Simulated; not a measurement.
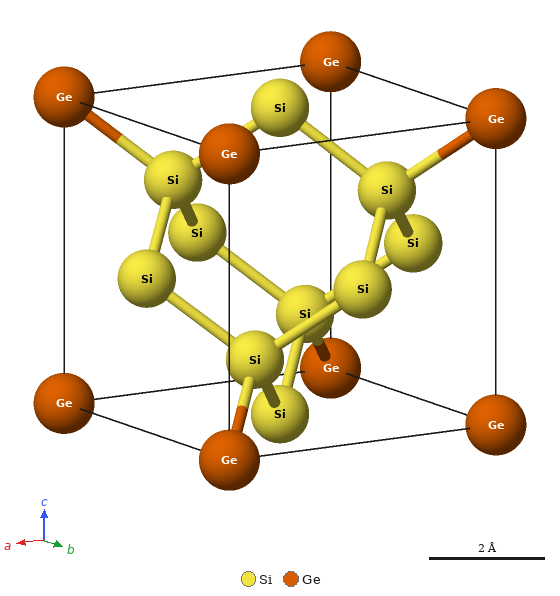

This is crystalline Si₇Ge (set up in P-43m). Style: ball-and-stick. Shown: the cell of the calculation, from a free direction.

Method: DFT r2SCAN, scalar-relativistic, plane waves, PAW. (plane-wave cutoff 500 eV; k-point mesh 8 × 8 × 8; occupations gaussian; smearing width 0.02 eV; no spin polarisation)

Change: The crystal is put under a hydrostatic pressure of 10 GPa. Cell and atoms are relaxed at that pressure.

### What is the effect?

It costs 50.1 meV per atom. Pressure: 0.0 GPa before, 10.0 GPa after. The gap on the k-mesh: 0.59 eV before, 0.40 eV after. Cell: a = b = c 5.468 → 5.310 Å (−2.9 %). Volume −8.4 %. No atom moves by more than 0.005 Å relative to the cell. Among the bonded contacts that change: Ge–Si 2.391 → 2.321 Å, Si–Si 2.360 → 2.292 Å. The space group stays P-43m (No. 215).

Drawn alike, the variant:

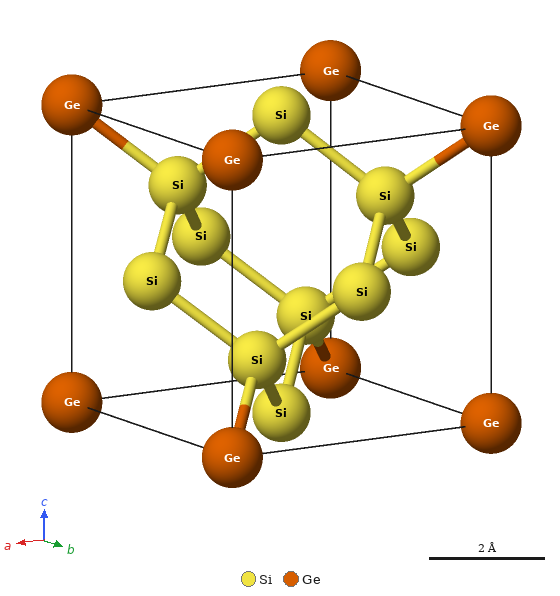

Cost: of two of the runs behind this (inputs of 8 atoms), the shorter took 22 s of wall time and the longer 46 s, on 2 threads of Arm Neoverse V2 or Intel Xeon 6975P-C (Granite Rapids). Among them: r2SCAN cell relaxation, 46 s. The hosts were shared, and the program was a development build.
